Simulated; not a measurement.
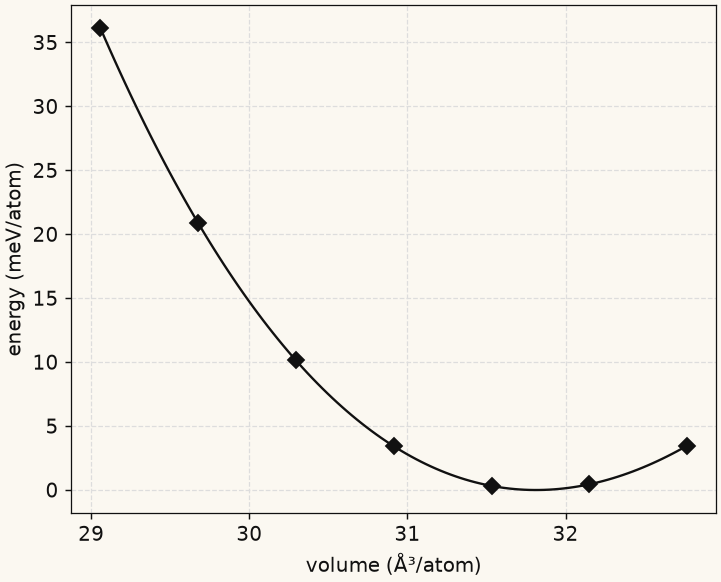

The picture above shows the energy against volume for Pb, space group P6_3/mmc (No. 194).

The given structure:
```
CELL_PARAMETERS angstrom
3.52437 0.00000 0.00000
-1.76218 3.05219 0.00000
0.00000 0.00000 11.49524
ATOMIC_POSITIONS crystal
Pb 0.66667 0.33333 0.75000
Pb 0.00000 0.00000 0.50000
Pb 0.33333 0.66667 0.25000
Pb 0.00000 0.00000 0.00000
```

Method: plane-wave DFT, no spin polarisation; energies at scaled volumes of the given cell, shape and fractions fixed, counted from the fit's minimum, third-order Birch-Murnaghan fit. Level: PBE.

k mesh 9×9×3; occupations Fermi–Dirac; smearing width 0.05 eV; potentials built-in PAW; wave cutoff 420 eV; density cutoff 1680 eV.

From this curve and the settings, what does the calculation give for the pressure at the same points?

The pressure falls from 4.58 GPa at volume 29.06 Å³/atom to −1.13 GPa at 32.77 Å³/atom, and changes sign near 31.82 Å³/atom.

```json
{"volume (Å³/atom)": "29.06", "pressure (GPa)": "4.58"}
{"volume (Å³/atom)": "29.68", "pressure (GPa)": "3.34"}
{"volume (Å³/atom)": "30.30", "pressure (GPa)": "2.24"}
{"volume (Å³/atom)": "30.91", "pressure (GPa)": "1.25"}
{"volume (Å³/atom)": "31.53", "pressure (GPa)": "0.37"}
{"volume (Å³/atom)": "32.15", "pressure (GPa)": "-0.42"}
{"volume (Å³/atom)": "32.77", "pressure (GPa)": "-1.13"}
```

Limits of the calculation: spin-orbit coupling left out, heavy elements; the atomic fractions, and in a volume scan the shape, are frozen while scaling, which makes layered, chain and framework solids too stiff.

Timing: the PBE equation of state behind this (4 atoms in its input) took 23 s on 2 threads of Arm Neoverse V1. The host was shared, so the time is rough. The program was a development build.
